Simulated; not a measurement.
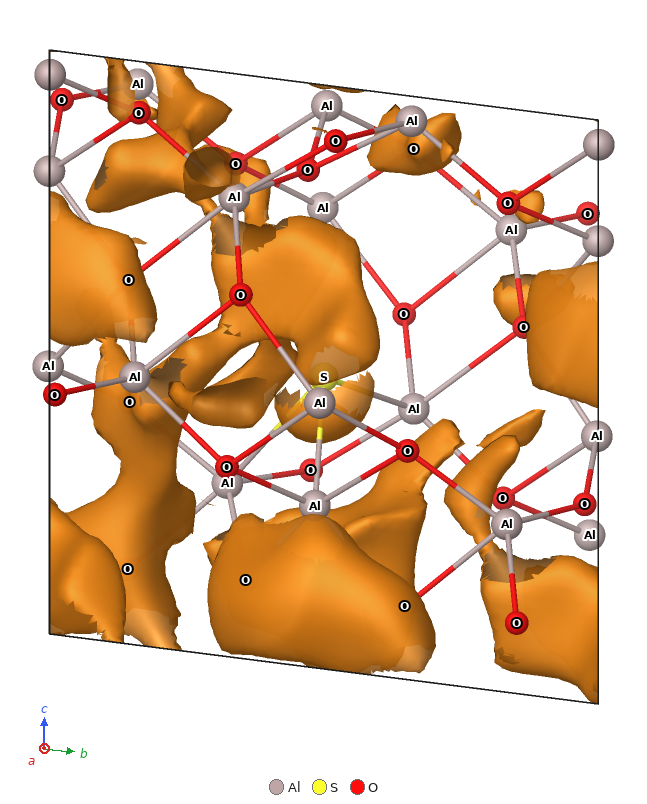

*S on an oxygen site in Al2O3 (40-site supercell, charge −1 at the neutral defect's positions). Change of density from the neutral defect, for each electron added, positive where density is gained: orange surfaces at +0.004, none at −0.004 1/Å³, in the supercell (defect at the centre) seen along the a axis (the regions close to the nuclei are left out). Cores are masked to 0.8 Å (Al), 0.7 Å (S) and 0.6 Å (O).*

Host space group C2/c; k mesh 2×2×2, Gaussian smearing of 0.05 eV; spin-polarised; the charge is compensated by a uniform background, with no correction for the cell's size. The S atom has relaxed 0.8 Å away from where it was put; distances are from its end position. The host cell comes from a database of computed structures, not from a measurement. Periodic copies of the defect are only 7.7 Å apart, so its states may overlap. The defect started at one place with small seeded moments; other sites and spin states weren't tried.

Theory: DFT PBE, scalar-relativistic, plane waves, PAW.

Core electrons are frozen (PAW), so the fields are smoothed inside the atomic spheres.

Does the defect hold the charge?

The map is the change of the whole density, so it holds the host's screening as well as the carrier: under 10 % of it stands above the even share that like atoms far from the site hold, and under 10 % lies on the four atoms within 2.4 Å of the site, out of 40. The largest shares are on the S atom at the site (under 10 %).
Shares are sums over atomic cells sized by the Bader volumes.
Neither charge state keeps a moment in this calculation; in the one with an odd electron count both spins share partly filled bands, which isn't shown to be the ground state.
The charged cell has no gap at its Fermi level and the moment changes by less than the charge: the charge is exchanged largely with partly filled bands or levels, so in this small cell it isn't a clean charge state of the defect, whatever the isolated defect does.

Run times: 99 s (charged defect), 2.6 s (perfect supercell) and 98 s (neutral defect), on 4 threads of Intel(R) Xeon(R) 6975P-C (Granite Rapids), with other jobs on the host.
